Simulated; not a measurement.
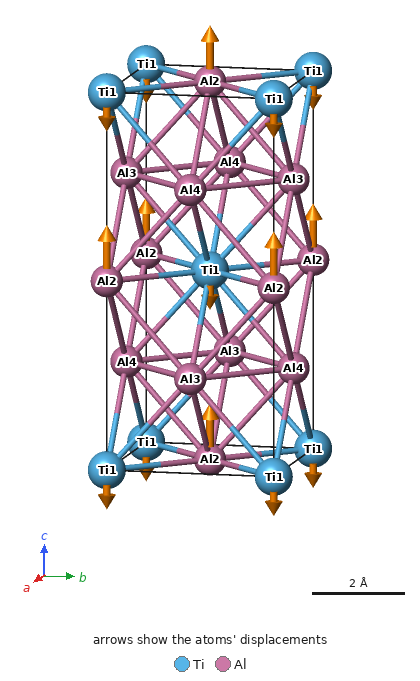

The lowest optical mode of crystalline TiAl₃ relaxed at 3 GPa, space group I4/mmm (No. 139), at the zone centre. The orange arrows give the relative displacements of the atoms. The picture is a ball-and-stick view of the conventional cell (2 times the calculation's cell), seen slightly off an axis. Lengths and directions refer to the drawn axes.

All numbers below come from DFT LDA, scalar-relativistic, plane waves, PAW.

Input file:
```yaml
crystal:
  lattice:
    - [-1.8775362069, 1.8775362069, 4.1966387136]
    - [1.8775362069, -1.8775362069, 4.1966387136]
    - [1.8775362069, 1.8775362069, -4.1966387136]
  atoms:
    - { symbol: Ti, position: [0.0, 0.0, 0.0] }
    - { symbol: Al, position: [0.5, 0.5, 0.0] }
    - { symbol: Al, position: [0.75, 0.25, 0.5] }
    - { symbol: Al, position: [0.25, 0.75, 0.5] }
basis:
  ecutwfc: 420
kpoints:
  mp_grid: { grid: [16, 16, 16] }
hamiltonian:
  xc: lda
scf:
  occupations: { method: fermi_dirac, width: 0.15 }
output:
  eigenvalues: true
phonons:
  method: dfpt
  eigenvectors: true
```

Run as
```bash
dft run input.yaml --threads 1 --pin off --max-ram 3072MiB --backend cpu --events-out ev --progress --plain --runs-dir out
```

The frequencies depend somewhat on the k-mesh and the smearing.

### Is this crystal at a minimum with respect to the drawn distortion?

Yes: this softest mode has a real frequency, and so have all others here. That speaks for this wave vector alone: the rest of the zone isn't judged here. This is the A₂u mode at 6.39 THz, the lowest optical level, infrared-active by symmetry. The Al (4d) atoms stay at rest; the Al (2b) sublattice moves against the Ti sublattice, along c; the kinetic energy is shared as Al 64 %, Ti 36 %. In this calculation the crystal has no gap, so free carriers would screen its infrared response.

The LDA phonon run behind this needed 16 min of wall time on one thread of Intel Xeon at 2.5 GHz (Skylake/Cascade Lake), with a peak memory of 2 GiB. The host was shared with other jobs. The program was a development build.
